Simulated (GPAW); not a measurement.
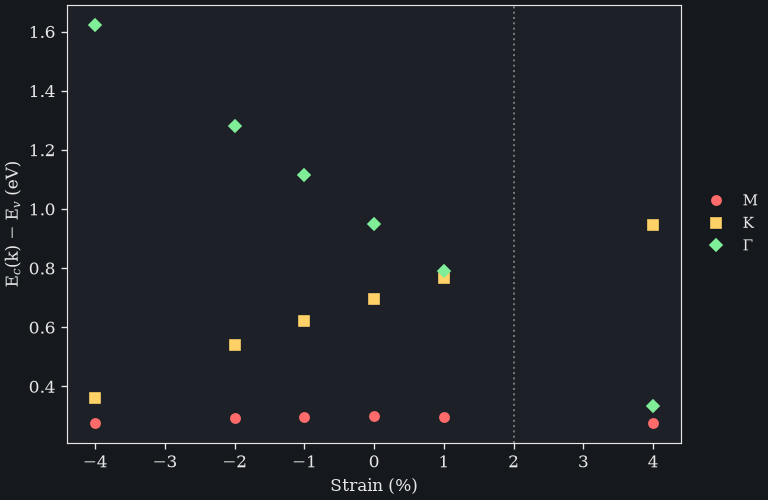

Lowest conduction level at each named k point, counted from the valence-band top at Γ. One run is left out (dotted line).

System: hexagonal-diamond (lonsdaleite-type) Si, space group P6_3/mmc (No. 194), 4 atoms in the cell; unstrained, a = 3.831 Å, c = 6.333 Å (hexagonal axes). The cell is strained along x and y by the value listed, with the other lengths fixed. The atoms keep their fractional positions. Level of theory: PBEsol, PAW data sets generated in the run's folder for this functional, no spin polarisation, no spin-orbit coupling, 6×6×3 k mesh, 600 eV cutoff, Fermi-Dirac smearing of 0.05 eV; code GPAW.

| strain | M (eV) | K (eV) | Γ (eV) | gap on the mesh (eV) |
| --- | --- | --- | --- | --- |
| −4 % | 0.28 | 0.36 | 1.62 | 0.28 |
| −2 % | 0.29 | 0.54 | 1.28 | 0.29 |
| −1 % | 0.30 | 0.62 | 1.11 | 0.30 |
| 0 % | 0.30 | 0.70 | 0.95 | 0.30 |
| +1 % | 0.30 | 0.77 | 0.79 | 0.30 |
| +4 % | 0.28 | 0.95 | 0.33 | 0.28 |

> Fill in the row for +2 %.

Fits through the other points give 0.29 eV at M, 0.83 eV at K and 0.64 eV at Γ (parabolas). The run itself gives 0.29, 0.83 and 0.63 eV, within 0.01 eV of the estimates.

LDA, GGA and most meta-GGA functionals understate gaps.

Time and hardware: 7 timed runs behind this (PBEsol band structure; inputs of 4 atoms) took 56 to 65 s of wall time each (median 63 s), on one thread of Arm Neoverse V1. The hosts were shared with other jobs.
